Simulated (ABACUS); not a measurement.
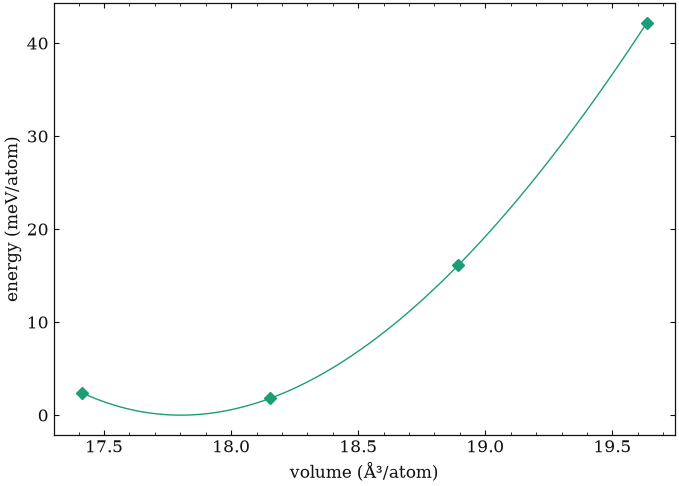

The figure shows the energy against volume.

Calculation (ABACUS 3.10.1): DFT in plane waves or numerical atomic orbitals with pseudopotentials, no spin polarisation; energies at scaled volumes of the given cell, shape and fractions fixed, counted from the fit's minimum, third-order Birch-Murnaghan fit. Level: SCAN.

For which of these solids was it computed?
A. CdTe, F-43m (No. 216)
B. Au, Fm-3m (No. 225)
C. Ge, I4_1/amd (No. 141)

C, Ge: energy from 1.81 meV/atom to 42.16 meV/atom, V0 17.8 Å³/atom, B0 86.7 GPa. The others give: Au, energy from 2.84 meV/atom to 98.47 meV/atom, V0 17.5 Å³/atom, B0 159 GPa; CdTe, energy from 0.21 meV/atom to 67.41 meV/atom, V0 34.67 Å³/atom, B0 43.2 GPa.

For Au, limits of the calculation: coarse k mesh; home made orbitals; spin-orbit coupling left out, heavy elements.

For CdTe, limits of the calculation: home made orbitals.

For Ge, limits of the calculation: shape and atomic fractions are frozen while scaling, which makes layered, chain and framework solids too stiff.

Cost: 12 of the runs behind this (SCAN equation of state) took 13 to 79 s of wall time each (median 21 s), on 4 MPI ranks of Intel Xeon Platinum 8488C (Sapphire Rapids). The hosts were shared with other jobs, which can slow a run.
